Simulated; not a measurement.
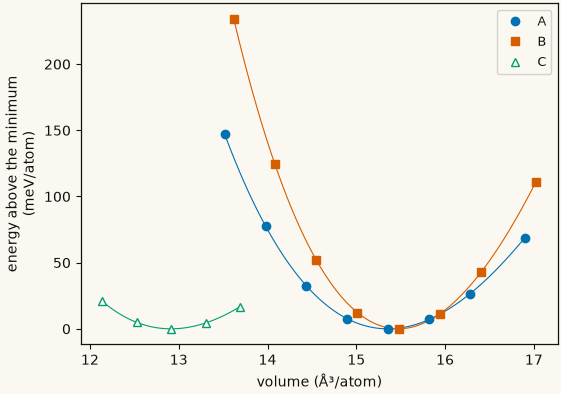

Plotted: energy above the minimum against volume, with one curve for each compound, for AlCu, TaRu and TiPd (all in space group Pm-3m (No. 221)). The labels are replaced by letters.

Method: third-order Birch-Murnaghan fit to density functional energies at scaled volumes of the given relaxed cell, shape and atoms relaxed at each volume (as far as symmetry leaves them free); energies count from the fitted minimum; plane waves with PAW datasets, Γ-centred k mesh. Level: PBEsol, no spin polarisation.

wave cutoff 420 eV; k mesh 14×14×14; occupations Gaussian; smearing width 0.1 eV.

Which letter stands for which compound?

A: TiPd; B: TaRu; C: AlCu.

Note: no spin polarisation, a magnetic state may lie lower (TaRu).

Cost: 21 of the runs behind this (inputs of 2 atoms) took 1.8 to 19 s of wall time each (median 2.4 s), on one thread of various AMD EPYC and Intel Xeon processors. The hosts were shared, and the program was a development build.
